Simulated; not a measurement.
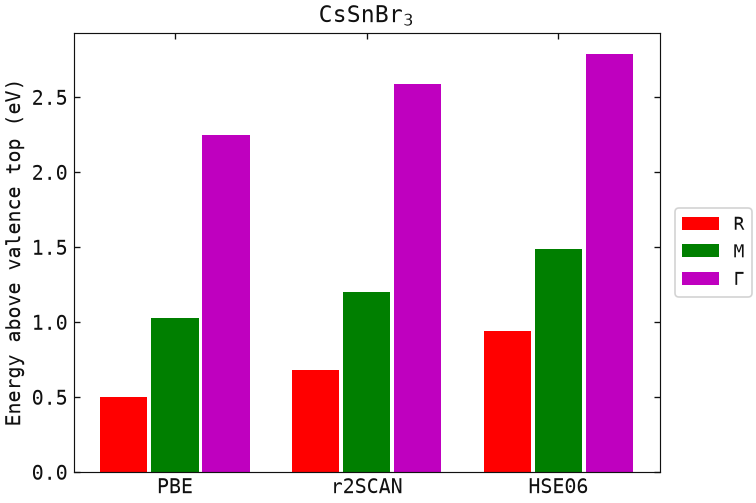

Lowest conduction level at each named k point, counted from the valence-band top at R, by several methods on one cell of cubic perovskite-type CsSnBr₃, space group Pm-3m (No. 221), 5 atoms in the cell, relaxed with r2SCAN; cubic a = 5.841 Å. All runs are without spin-orbit coupling and carry no moments.

**Does HSE06 shift these levels rigidly from PBE?**

The shifts are +0.44 eV at R, +0.46 eV at M and +0.54 eV at Γ, and at points that aren't plotted +0.49 eV (X): over the named points that both runs hold, a spread of 0.10 eV on a mean of 0.48 eV, so one shift describes them only roughly.

**How do the methods rank at R?**

From low to high: PBE 0.50, r2SCAN 0.68, HSE06 0.94 eV.

**Do the methods agree on which of these conduction levels is lowest?**

Yes: all put it at R.

```csv
method,program,R (eV),M (eV),Γ (eV)
PBE,unnamed code,0.50,1.03,2.25
r2SCAN,unnamed code,0.68,1.20,2.59
HSE06,unnamed code,0.94,1.49,2.79
```

Settings. PBE: built-in PAW set, 4×4×4 k mesh, 420 eV cutoff, Fermi-Dirac smearing of 0.02 eV. r2SCAN: built-in PAW set, 4×4×4 k mesh, 500 eV cutoff, fixed occupations. HSE06: built-in PAW set, 4×4×4 k mesh, 420 eV cutoff, fixed occupations.

Spin-orbit coupling is left out, which matters for Sn and Br. The cell comes from a database of computed structures, and whether it is the stable form of this composition wasn't checked. LDA, GGA and most meta-GGA functionals understate gaps. r2SCAN and HSE06: the PAW data sets were made with another functional.

Wall-clock times with 5 atoms in the input: PBE single point, 1.3 s; r2SCAN single point, 3.4 s; HSE06 single point, 67 s. They ran on 4 threads of Arm Neoverse V2. Launch command: `dft run input.yaml --threads 4 --pin off --max-ram 4608MiB --backend cpu --events-out ev --progress --plain --runs-dir out`. Each time covers all that its run computed. The hosts were shared, so the times are rough. The program was a development build.
